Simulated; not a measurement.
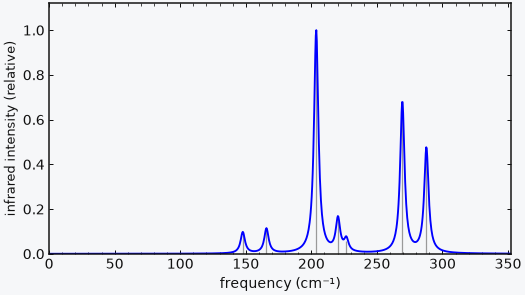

Calculation: perturbation theory at the zone centre of a relaxed insulator, optical modes (intensities summed over a level), dielectric tensors and Born charges, a negative frequency is imaginary, spin-unpolarised plane waves. Level: PBEsol.

periodic directions 3; potentials PAW; wave cutoff 420 eV; k mesh 4×4×8.

The given structure:
```cif
data_structure
_symmetry_space_group_name_H-M 'P 1'
_symmetry_Int_Tables_number 1
_cell_length_a 5.4270
_cell_length_b 6.1670
_cell_length_c 2.9650
_cell_angle_alpha 90.000
_cell_angle_beta 90.000
_cell_angle_gamma 90.000
_cell_volume 99.23
loop_
_atom_site_label
_atom_site_type_symbol
_atom_site_fract_x
_atom_site_fract_y
_atom_site_fract_z
_atom_site_occupancy
As1 As 0.32932 0.86495 0.50000 1
As2 As 0.67068 0.13505 0.50000 1
As3 As 0.17068 0.36495 0.00000 1
As4 As 0.82932 0.63505 0.00000 1
Ru1 Ru 0.50000 0.50000 0.50000 1
Ru2 Ru 0.00000 0.00000 0.00000 1
```

Figure. Infrared spectrum of the zone-centre phonons for As₂Ru, space group Pnnm (No. 58). Lines are broadened by Lorentzians of 4 cm⁻¹ full width; the spectrum is scaled to its strongest line. These are zero-field (TO) frequencies; inactive modes don't show.

The strongest infrared line is at 203.7 cm⁻¹, followed by 269.4 (68 % of it), 287.7 (47 % of it) and 220.3 (15 % of it).

Limits of the calculation: response not fully shown to be converged on the k mesh.

Cost: the PBEsol phonon run behind this took 3.9 min of wall time on 4 threads of Arm Neoverse V1, with a peak memory of 2 GiB. Launch command: `dft run input.yaml --threads 4 --pin off --max-ram 5529MiB --backend cpu --events-out ev --progress --plain --runs-dir out`. The host was shared, and the program was a development build.
